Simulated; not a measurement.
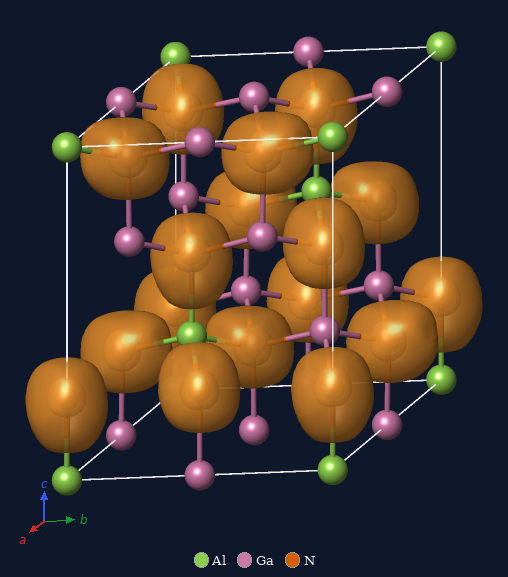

*AlGa3N4. Isosurface of the electron localisation function at 0.65 (orange), seen at an oblique angle. Core shells and regions of very low density are left out. Sticks mark near contacts.*

Space group R3m; a point of a scan over the structure, not its minimum; a cell that goes back to a database of computed crystals (as listed there, or changed since), not necessarily the ambient phase; not relaxed (largest force 1.6 eV/Å); computed pressure about 37 GPa in this cell; PAW files of the earlier set (soft_1).

Level of theory: DFT LDA, scalar-relativistic, plane waves, PAW.

What do the ELF domains correspond to?

Answer. The ELF exceeds this value in twelve regions on N in which the atom's valence shell and bonds are merged, counted in one cell of 24 atoms. Regions shared between cells count once. Profiles from the grid: Al–N (1.77 Å): the ELF peaks at about 0.90 between the atoms (a shared but strongly polarised pair). Ga–N (1.81 Å): the ELF peaks at about 0.85 in the valence shell of N, 0.6 Å from its nucleus, and is about 0.50 at the midpoint.

Does the calculation give a band gap?

Answer. It is gapped, with a Kohn–Sham gap of 3.0 eV on the k-point mesh (the band edges may lie off the mesh, which would make the gap smaller).

Cost: the LDA single point behind this (8 atoms in its input) took 7.3 s on 2 threads of Arm Neoverse V2, with a peak memory of 0.38 GiB. Command: `dft run input.yaml --threads 2 --pin off --max-ram 4096MiB --backend cpu --events-out ev --progress --plain --runs-dir out`. The host was shared, so the time is rough. The program was a development build.
